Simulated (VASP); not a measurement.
System: PbSe.

```cif
data_structure
_symmetry_space_group_name_H-M 'P 1'
_symmetry_Int_Tables_number 1
_cell_length_a 6.1213
_cell_length_b 6.1213
_cell_length_c 4.3284
_cell_angle_alpha 90.000
_cell_angle_beta 135.000
_cell_angle_gamma 90.000
_cell_volume 114.68
loop_
_atom_site_label
_atom_site_type_symbol
_atom_site_fract_x
_atom_site_fract_y
_atom_site_fract_z
_atom_site_occupancy
Pb1 Pb 0.96960 0.00000 0.98484 1
Pb2 Pb 0.46960 0.50000 0.98484 1
Se1 Se 0.99458 0.50050 0.99993 1
Se2 Se 0.49458 0.00050 0.99993 1
```

Space group Cm (the symbol depends on the tolerance); changed on purpose from its base cell (atoms moved at random by about 0.1 A).

Method: Kohn-Sham DFT of a periodic cell, optB88-vdW, spin-orbit coupling, VASP PAW PBE potentials, recommended (VASP).

**Predict the valence pseudo-density between the atoms.**

Pb–Se (2.95 Å): ρ is about 0.25 e/Å³ halfway.
Pb–Se (3.02 Å): ρ at the midpoint is about 0.23 e/Å³.
Pb–Se (3.11 Å): the density is about 0.19 e/Å³ at the midpoint.
Pb–Se (3.17 Å): ρ at the midpoint is about 0.17 e/Å³.

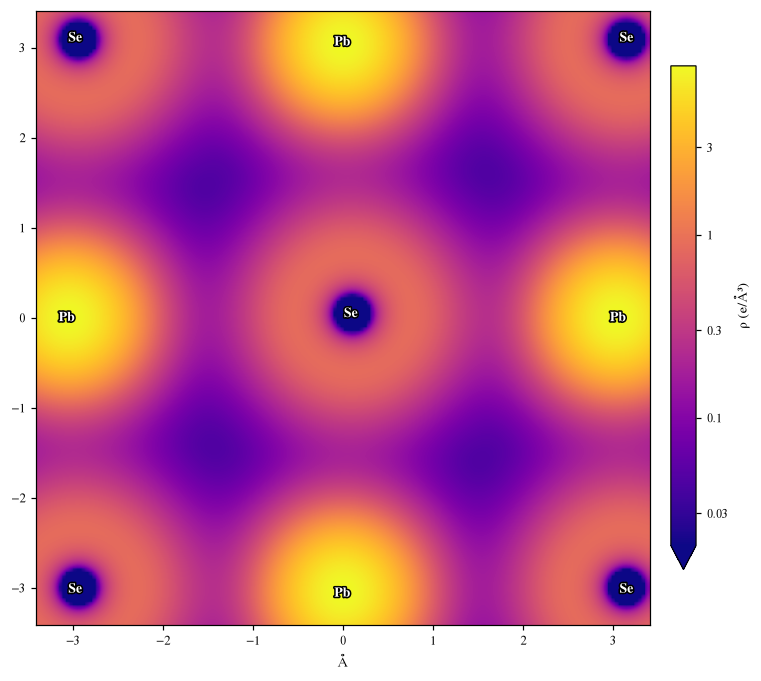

Computed valence pseudo-density on the (010) plane of the conventional cell. 

In a PAW calculation such maps are meaningful between the atoms, not at the nuclei.

Timing: the VASP run behind this (2 atoms in its input) took 6.4 min on one MPI rank of Intel Xeon Platinum 8559C (Emerald Rapids). The command was `mpirun -np 1 vasp_ncl > vasp.out`. The host was shared with other jobs, which can slow a run.
